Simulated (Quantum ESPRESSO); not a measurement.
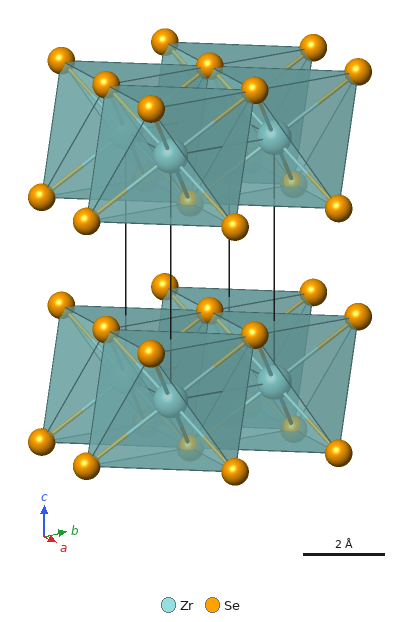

Fig. 1: The structure (polyhedral view of the cell of the calculation, seen slightly off an axis; polyhedra are completed across the faces of the cell).

# Relaxation of cell and atoms of ZrSe$_{2}$ (part 1 of 3)

- system: ZrSe$_{2}$ (P-3m1, 3 atoms in the cell)
- method: Kohn-Sham DFT of a periodic cell, PBE with D3(BJ), PseudoDojo 0.4.1 SR PBE standard, no spin polarisation (Quantum ESPRESSO 7.5)

The structure derives from an entry of the Crystallography Open Database.

## The input
```
&CONTROL
  calculation = 'vc-relax'
  prefix = 'pwscf'
  outdir = './tmp'
  pseudo_dir = './pseudo'
  tprnfor = .true.
  tstress = .true.
  disk_io = 'low'
  nstep = 40
  forc_conv_thr = 0.0004
  etot_conv_thr = 1d-05
/
&SYSTEM
  ibrav = 0
  A = 3.798
  nat = 3
  ntyp = 2
  ecutwfc = 86
  nbnd = 31
  occupations = 'smearing'
  smearing = 'fd'
  degauss = 0.00367493
  vdw_corr = 'grimme-d3'
  dftd3_version = 4
/
&ELECTRONS
  conv_thr = 6d-10
  electron_maxstep = 120
  mixing_beta = 0.5
/
&IONS
  ion_dynamics = 'bfgs'
/
&CELL
  cell_dynamics = 'bfgs'
  press = 0
  press_conv_thr = 0.3
/
ATOMIC_SPECIES
Zr    91.2240 Zr.upf
Se    78.9710 Se.upf
CELL_PARAMETERS alat
   1.0000000000    0.0000000000    0.0000000000
  -0.5000000000    0.8660254038    0.0000000000
   0.0000000000    0.0000000000    1.6303317536
ATOMIC_POSITIONS alat
Zr     0.0000000000    0.0000000000    0.0000000000
Se     0.5000000000    0.2886751346    1.2227488152
Se     0.0000000000    0.5773502692    0.4075829384
K_POINTS automatic
8 8 5 0 0 0
```

Hardware: 1 thread of Arm Neoverse V1, 24 GiB of memory available, shared host.

Command:
```bash
OMP_NUM_THREADS=1 pw.x -in pw.in > pw.out
```

## Log
```
This program is part of the open-source Quantum ESPRESSO suite
     for quantum simulation of materials; please cite
         "P. Giannozzi et al., J. Phys.:Condens. Matter 21 395502 (2009);
         "P. Giannozzi et al., J. Phys.:Condens. Matter 29 465901 (2017);
         "P. Giannozzi et al., J. Chem. Phys. 152 154105 (2020);
          URL
     in publications or presentations arising from this work. More details at

     Message from routine setup:
     using ibrav=0 with symmetry is DISCOURAGED, use correct ibrav instead

     G-vector sticks info
     --------------------
     sticks:   dense  smooth     PW     G-vecs:    dense   smooth      PW
     Sum        1225    1225    349                56217    56217    8497

     Using Slab Decomposition

     bravais-lattice index     =            0
     lattice parameter (alat)  =       7.1772  a.u.
     unit-cell volume          =     521.9971 (a.u.)^3
     number of atoms/cell      =            3
     number of atomic types    =            2
     number of electrons       =        44.00
     number of Kohn-Sham states=           31
     kinetic-energy cutoff     =      86.0000  Ry
     charge density cutoff     =     344.0000  Ry
     scf convergence threshold =      6.0E-10
     mixing beta               =       0.5000
     number of iterations used =            8  plain     mixing
     energy convergence thresh.=      1.0E-05
     force convergence thresh. =      4.0E-04
     press convergence thresh. =      3.0E-01
     Exchange-correlation= PBE
                           (   1   4   3   4   0   0   0)
     nstep                     =           40

     celldm(1)=   7.177180  celldm(2)=   0.000000  celldm(3)=   0.000000
     celldm(4)=   0.000000  celldm(5)=   0.000000  celldm(6)=   0.000000

     crystal axes: (cart. coord. in units of alat)
               a(1) = (   1.000000   0.000000   0.000000 )
               a(2) = (  -0.500000   0.866025   0.000000 )
               a(3) = (   0.000000   0.000000   1.630332 )

     reciprocal axes: (cart. coord. in units 2 pi/alat)
               b(1) = (  1.000000  0.577350 -0.000000 )
               b(2) = (  0.000000  1.154701  0.000000 )
               b(3) = (  0.000000 -0.000000  0.613372 )

     PseudoPot. # 1 for Zr read from file:
     Zr.upf
     Pseudo is Norm-conserving + core correction, Zval = 12.0
     Generated using ONCVPSP code by D. R. Hamann
     Using radial grid of 1622 points,  6 beta functions with:
                l(1) =   0
                l(2) =   0
                l(3) =   1
                l(4) =   1
                l(5) =   2
                l(6) =   2

     PseudoPot. # 2 for Se read from file:
     Se.upf
     Pseudo is Norm-conserving + core correction, Zval = 16.0
     Generated using ONCVPSP code by D. R. Hamann
     Using radial grid of 1214 points,  6 beta functions with:
                l(1) =   0
                l(2) =   0
                l(3) =   1
                l(4) =   1
                l(5) =   2
                l(6) =   2

     atomic species   valence    mass     pseudopotential
     Zr               12.00    91.22400     Zr( 1.00)
     Se               16.00    78.97100     Se( 1.00)

     12 Sym. Ops., with inversion, found

   Cartesian axes

     site n.     atom                  positions (alat units)
         1        Zr     tau(   1) = (   0.0000000   0.0000000   0.0000000  )
         2        Se     tau(   2) = (   0.5000000   0.2886751   1.2227488  )
         3        Se     tau(   3) = (   0.0000000   0.5773503   0.4075829  )

     --------------------------------------------
     DFT-D3 Dispersion Correction (3-body terms):
     --------------------------------------------
       Reference C6 values for interpolation:

         atom   Coordination number   C6
         Se         0.000           427.35
         Se         0.990           427.57
         Se         1.981           421.05
         Zr         0.000          3645.44
         Zr         1.935          1137.36
         Zr         3.911           917.38

       Values used:

         atom   Coordination number  R0_AB[au]  C6      C8
         Zr         8.419            3.836    917.38 152111.45
         Se         3.305            3.332    421.05  29958.36
         Se         3.305            3.332    421.05  29958.36

         Molecular C6 ( Ry / a.u.^6 ) =      5074.23

     number of k points=    40  Fermi-Dirac smearing, width (Ry)=  0.0037
                       cart. coord. in units 2pi/alat
        k(    1) = (   0.0000000   0.0000000   0.0000000), wk =   0.0062500
        k(    2) = (   0.0000000   0.0000000   0.1226744), wk =   0.0125000
        k(    3) = (   0.0000000   0.0000000   0.2453488), wk =   0.0125000
        k(    4) = (   0.0000000   0.1443376   0.0000000), wk =   0.0375000
        k(    5) = (   0.0000000   0.1443376   0.1226744), wk =   0.0375000
        k(    6) = (   0.0000000   0.1443376   0.2453488), wk =   0.0375000
        k(    7) = (   0.0000000   0.2886751   0.0000000), wk =   0.0375000
        k(    8) = (   0.0000000   0.2886751   0.1226744), wk =   0.0375000
        k(    9) = (   0.0000000   0.2886751   0.2453488), wk =   0.0375000
        k(   10) = (   0.0000000   0.4330127   0.0000000), wk =   0.0375000
        k(   11) = (   0.0000000   0.4330127   0.1226744), wk =   0.0375000
        k(   12) = (   0.0000000   0.4330127   0.2453488), wk =   0.0375000
        k(   13) = (   0.0000000  -0.5773503   0.0000000), wk =   0.0187500
        k(   14) = (   0.0000000  -0.5773503   0.1226744), wk =   0.0375000
        k(   15) = (   0.0000000  -0.5773503   0.2453488), wk =   0.0375000
        k(   16) = (   0.1250000   0.2165064   0.0000000), wk =   0.0375000
        k(   17) = (   0.1250000   0.2165064   0.1226744), wk =   0.0750000
        k(   18) = (   0.1250000   0.2165064   0.2453488), wk =   0.0750000
        k(   19) = (   0.1250000   0.3608439   0.0000000), wk =   0.0750000
        k(   20) = (   0.1250000   0.3608439   0.1226744), wk =   0.0750000
        k(   21) = (   0.1250000   0.3608439   0.2453488), wk =   0.0750000
        k(   22) = (   0.1250000   0.5051815   0.0000000), wk =   0.0750000
        k(   23) = (   0.1250000   0.5051815   0.1226744), wk =   0.0750000
        k(   24) = (   0.1250000   0.5051815   0.2453488), wk =   0.0750000
        k(   25) = (   0.2500000   0.4330127   0.0000000), wk =   0.0375000
        k(   26) = (   0.2500000   0.4330127   0.1226744), wk =   0.0750000
        k(   27) = (   0.2500000   0.4330127   0.2453488), wk =   0.0750000
        k(   28) = (   0.2500000   0.5773503   0.0000000), wk =   0.0375000
        k(   29) = (   0.2500000   0.5773503   0.1226744), wk =   0.0750000
        k(   30) = (   0.2500000   0.5773503   0.2453488), wk =   0.0750000
        k(   31) = (   0.0000000   0.1443376  -0.1226744), wk =   0.0375000
        k(   32) = (   0.0000000   0.1443376  -0.2453488), wk =   0.0375000
        k(   33) = (   0.0000000   0.2886751  -0.1226744), wk =   0.0375000
        k(   34) = (   0.0000000   0.2886751  -0.2453488), wk =   0.0375000
        k(   35) = (   0.0000000   0.4330127  -0.1226744), wk =   0.0375000
        k(   36) = (   0.0000000   0.4330127  -0.2453488), wk =   0.0375000
        k(   37) = (  -0.1250000   0.3608439  -0.1226744), wk =   0.0750000
        k(   38) = (  -0.1250000   0.3608439  -0.2453488), wk =   0.0750000
        k(   39) = (  -0.1250000   0.5051815  -0.1226744), wk =   0.0750000
        k(   40) = (  -0.1250000   0.5051815  -0.2453488), wk =   0.0750000

     Dense  grid:    56217 G-vectors     FFT dimensions: (  45,  45,  72)

     Initial potential from superposition of free atoms

     starting charge      43.9975, renormalised to      44.0000
     Starting wfcs are   28 randomized atomic wfcs +    3 random wfcs

     Self-consistent Calculation

     iteration #  1     ecut=    86.00 Ry     beta= 0.50
     Davidson diagonalization with overlap
     ethr =  1.00E-02,  avg # of iterations =  6.1

     Threshold (ethr) on eigenvalues was too large:
     Diagonalizing with lowered threshold

     Davidson diagonalization with overlap
     ethr =  2.61E-04,  avg # of iterations =  1.9

     total energy              =    -586.53617635 Ry
     estimated scf accuracy    <       0.11686313 Ry

     iteration #  2     ecut=    86.00 Ry     beta= 0.50
     Davidson diagonalization with overlap
     ethr =  2.66E-04,  avg # of iterations =  2.2

     total energy              =    -586.54792385 Ry
     estimated scf accuracy    <       0.04560923 Ry

     iteration #  3     ecut=    86.00 Ry     beta= 0.50
     Davidson diagonalization with overlap
     ethr =  1.04E-04,  avg # of iterations =  3.4

     total energy              =    -586.55896752 Ry
     estimated scf accuracy    <       0.02310396 Ry

     iteration #  4     ecut=    86.00 Ry     beta= 0.50
     Davidson diagonalization with overlap
     ethr =  5.25E-05,  avg # of iterations =  1.5

     total energy              =    -586.56207133 Ry
     estimated scf accuracy    <       0.00076572 Ry

     iteration #  5     ecut=    86.00 Ry     beta= 0.50
     Davidson diagonalization with overlap
     ethr =  1.74E-06,  avg # of iterations =  7.9

     total energy              =    -586.56212988 Ry
     estimated scf accuracy    <       0.00004796 Ry

     iteration #  6     ecut=    86.00 Ry     beta= 0.50
     Davidson diagonalization with overlap
     ethr =  1.09E-07,  avg # of iterations =  2.0

     total energy              =    -586.56214032 Ry
     estimated scf accuracy    <       0.00000566 Ry

     iteration #  7     ecut=    86.00 Ry     beta= 0.50
     Davidson diagonalization with overlap
     ethr =  1.29E-08,  avg # of iterations =  2.0

     total energy              =    -586.56214130 Ry
     estimated scf accuracy    <       0.00000008 Ry

     iteration #  8     ecut=    86.00 Ry     beta= 0.50
     Davidson diagonalization with overlap
     ethr =  1.80E-10,  avg # of iterations =  3.6

     total energy              =    -586.56214133 Ry
     estimated scf accuracy    <          4.9E-09 Ry

     iteration #  9     ecut=    86.00 Ry     beta= 0.50
     Davidson diagonalization with overlap
     ethr =  1.10E-11,  avg # of iterations =  2.6

     total energy              =    -586.56214133 Ry
     estimated scf accuracy    <          2.2E-09 Ry

     iteration # 10     ecut=    86.00 Ry     beta= 0.50
     Davidson diagonalization with overlap
     ethr =  4.91E-12,  avg # of iterations =  2.0

     End of self-consistent calculation

          k = 0.0000 0.0000 0.0000 (  7043 PWs)   bands (ev):

   -40.3924 -37.8797 -37.8797 -37.8796 -37.8796 -37.8699 -37.8699 -37.8695
   -37.8695 -37.8655 -37.8653 -18.4438 -18.3335 -18.3335  -4.1287  -2.8731
     4.4221   6.3596   6.3596   9.0359   9.0359   9.0950  10.1403  10.1403
    10.6749  13.4230  13.4230  13.8331  14.1567  18.0664  18.0664

          k = 0.0000 0.0000 0.1227 (  7031 PWs)   bands (ev):

   -40.3924 -37.8798 -37.8798 -37.8795 -37.8795 -37.8699 -37.8699 -37.8695
   -37.8695 -37.8655 -37.8653 -18.4439 -18.3335 -18.3335  -4.0581  -2.9826
     4.7008   6.3753   6.3753   8.3750   8.9779   8.9779  10.1311  10.1311
    10.9006  13.5531  13.5531  14.2655  14.4426  18.1444  18.1444

          k = 0.0000 0.0000 0.2453 (  7048 PWs)   bands (ev):

   -40.3924 -37.8799 -37.8799 -37.8795 -37.8795 -37.8699 -37.8699 -37.8696
   -37.8696 -37.8655 -37.8654 -18.4441 -18.3335 -18.3335  -3.9043  -3.1972
     5.3516   6.4015   6.4015   7.2767   8.8866   8.8866  10.1157  10.1157
    11.0439  13.7749  13.7749  14.5445  15.5566  18.0275  18.2230

          k = 0.0000 0.1443 0.0000 (  7035 PWs)   bands (ev):

   -40.3911 -37.8797 -37.8797 -37.8795 -37.8793 -37.8699 -37.8699 -37.8695
   -37.8695 -37.8655 -37.8653 -18.4374 -18.3610 -18.3394  -3.9895  -2.8889
     4.6330   6.1614   6.4397   7.9232   8.5445   9.0526  10.2067  10.6496
    10.9213  12.9937  13.3852  14.6591  15.3044  17.7880  18.6763

          k = 0.0000 0.1443 0.1227 (  7059 PWs)   bands (ev):

   -40.3911 -37.8797 -37.8796 -37.8795 -37.8793 -37.8699 -37.8699 -37.8696
   -37.8695 -37.8655 -37.8653 -18.4375 -18.3610 -18.3394  -3.9247  -2.9828
     4.8488   6.1701   6.4255   7.7785   8.5839   8.6457  10.1942  10.6472
    11.2397  12.9798  13.2919  14.9793  15.5853  17.5654  18.8165

          k = 0.0000 0.1443 0.2453 (  7053 PWs)   bands (ev):

   -40.3911 -37.8798 -37.8795 -37.8794 -37.8794 -37.8699 -37.8699 -37.8696
   -37.8695 -37.8654 -37.8653 -18.4376 -18.3610 -18.3394  -3.7749  -3.1810
     5.4121   5.9828   6.4550   7.7617   7.9167   8.4943  10.1886  10.6377
    11.4941  13.0062  13.4917  15.4268  16.1276  17.3909  18.2694

          k = 0.0000 0.2887 0.0000 (  7042 PWs)   bands (ev):

   -40.3877 -37.8797 -37.8796 -37.8793 -37.8783 -37.8699 -37.8698 -37.8695
   -37.8694 -37.8653 -37.8652 -18.4293 -18.4189 -18.3534  -3.6330  -2.9244
     5.1768   5.8780   6.3767   6.5874   7.9776   8.4618   9.9663  11.2027
    11.3939  13.3130  13.5577  15.8350  16.5120  17.6982  18.1046

          k = 0.0000 0.2887 0.1227 (  7045 PWs)   bands (ev):

   -40.3877 -37.8796 -37.8795 -37.8794 -37.8784 -37.8699 -37.8698 -37.8696
   -37.8694 -37.8653 -37.8652 -18.4292 -18.4189 -18.3534  -3.6018  -2.9600
     5.0626   5.9977   6.3366   6.5265   8.0924   8.6663   9.8807  11.2407
    11.7258  12.8306  13.3013  15.6845  16.0716  17.5598  18.5051

          k = 0.0000 0.2887 0.2453 (  7038 PWs)   bands (ev):

   -40.3877 -37.8796 -37.8796 -37.8794 -37.8784 -37.8699 -37.8698 -37.8696
   -37.8694 -37.8653 -37.8652 -18.4293 -18.4190 -18.3534  -3.4802  -3.1042
     5.1773   5.7777   6.5305   6.7205   8.0678   8.3182   9.8946  11.2796
    11.9360  12.6178  13.3069  15.6302  16.0110  17.6348  18.8601

          k = 0.0000 0.4330 0.0000 (  7018 PWs)   bands (ev):

   -40.3843 -37.8797 -37.8796 -37.8791 -37.8774 -37.8698 -37.8698 -37.8696
   -37.8693 -37.8652 -37.8651 -18.4915 -18.4052 -18.3674  -3.2608  -2.9311
     4.9338   5.8934   6.1484   6.6162   7.5130   7.7495   9.7470  11.4876
    11.8373  13.7996  13.9567  15.5845  16.1473  17.4429  18.4239

          k = 0.0000 0.4330 0.1227 (  7016 PWs)   bands (ev):

   -40.3843 -37.8797 -37.8795 -37.8792 -37.8774 -37.8698 -37.8698 -37.8696
   -37.8693 -37.8652 -37.8651 -18.4915 -18.4052 -18.3674  -3.3099  -2.8685
     4.7888   5.4985   6.4795   6.5255   7.9063   8.0523   9.6540  11.4960
    11.9829  13.4006  13.6752  15.0193  15.5295  18.5219  18.6242

          k = 0.0000 0.4330 0.2453 (  7022 PWs)   bands (ev):

   -40.3843 -37.8797 -37.8794 -37.8793 -37.8774 -37.8698 -37.8697 -37.8696
   -37.8694 -37.8652 -37.8651 -18.4915 -18.4053 -18.3674  -3.2888  -2.8900
     4.7229   5.3703   6.4714   6.7337   7.9983   8.1986   9.5749  11.5334
    11.9224  13.4717  13.4785  14.7570  15.2833  17.6714  19.4830

          k = 0.0000-0.5774 0.0000 (  7020 PWs)   bands (ev):

   -40.3829 -37.8797 -37.8795 -37.8790 -37.8770 -37.8698 -37.8697 -37.8696
   -37.8693 -37.8651 -37.8650 -18.5178 -18.3987 -18.3732  -3.1436  -2.8785
     4.5002   6.1565   6.4258   6.5832   6.9623   7.7272   9.6639  11.6023
    11.9422  13.9435  14.1505  15.0025  16.2709  17.5936  17.8814

          k = 0.0000-0.5774 0.1227 (  7026 PWs)   bands (ev):
```

The PBE+D3(BJ) cell relaxation behind this (3 atoms in its input) took 31 min (wall time) on one thread of Arm Neoverse V1. The machine was shared, so the time is rough.
